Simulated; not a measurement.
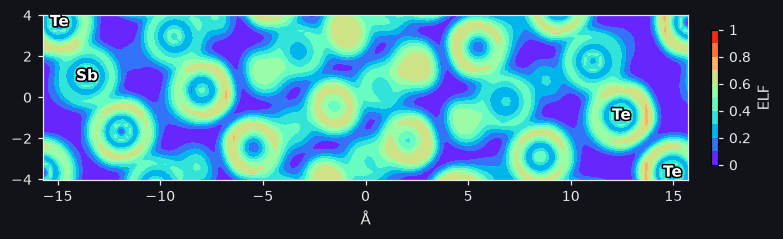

The picture shows: Sb2Te3. Electron localisation function on the (111) plane of the conventional cell.

Space group R-3m; computed pressure about 3 GPa in this cell.

All numbers below come from an electronic-structure code Kohn-Sham DFT of a periodic cell, PBE, NC.

In a pseudopotential calculation such maps are meaningful between the atoms, not at the nuclei.

The calculation's input:

```
crystal:
  lattice:
    - [2.132, 1.2309107739, 10.1526666667]
    - [-2.132, 1.2309107739, 10.1526666667]
    - [0.0, -2.4618215478, 10.1526666667]
  atoms:
    - { symbol: Te, position: [0.0, 0.0, 0.0] }
    - { symbol: Te, position: [0.2128, 0.2128, 0.2128] }
    - { symbol: Te, position: [0.7872, 0.7872, 0.7872] }
    - { symbol: Sb, position: [0.6012, 0.6012, 0.6012] }
    - { symbol: Sb, position: [0.3988, 0.3988, 0.3988] }
hamiltonian:
  xc: pbe
  pseudopotentials: { kind: nc }
kpoints:
  mp_grid: { grid: [7, 7, 7] }
  band_path:
    path:
      - [[0.0, 0.0, 0.0], [0.5, 0.0, 0.0], [0.5, 0.1764661151, -0.1764661151]]
      - [[0.8235338849, 0.5, 0.1764661151], [0.5, 0.5, 0.5], [0.0, 0.0, 0.0], [0.3382330575, 0.0, -0.3382330575]]
      - [[0.6617669425, 0.3382330575, 0.0], [0.5, 0.5, 0.0], [0.6617669425, 0.6617669425, 0.1764661151], [0.5, 0.5, 0.5]]
      - [[0.5, 0.0, 0.0], [0.8235338849, 0.3382330575, 0.3382330575]]
    npoints: 14
scf:
  occupations: { method: fermi_dirac, width: 0.05 }
  n_extra_bands: 12
output:
  forces: true
  stress: true
  eigenvalues: true
  fatbands: false
  write_density: true
  write_potential: true
  elf: true
  volumetric_format: npy
```

Launched as:

```sh
dft run input.yaml --threads 2 --pin off --max-ram 5120MiB --backend cpu --events-out ev --progress --plain --runs-dir out
```

Below, planes, directions and counts refer to the conventional cell (a = 4.26 Å, b = 4.26 Å, c = 30.46 Å, α = 90.00°, β = 90.00°, γ = 120.00°).

Interpret the plot.

Atoms in the plane: Te and Sb.
Atoms just off the plane (Te, 0.3 Å away and Sb, 0.3 Å away) can leave unmarked features too.
Sb–Te (2.98 Å): the ELF peaks at about 0.65 in the valence shell of Te, 1.3 Å from its nucleus, and is about 0.60 at the midpoint.

Time and hardware: the PBE band structure behind this (5 atoms in its input) needed 2.4 min of wall time on 2 threads of Arm Neoverse V1, with a peak memory of 2.7 GiB. The host was shared, so the time is rough. The program was a development build.
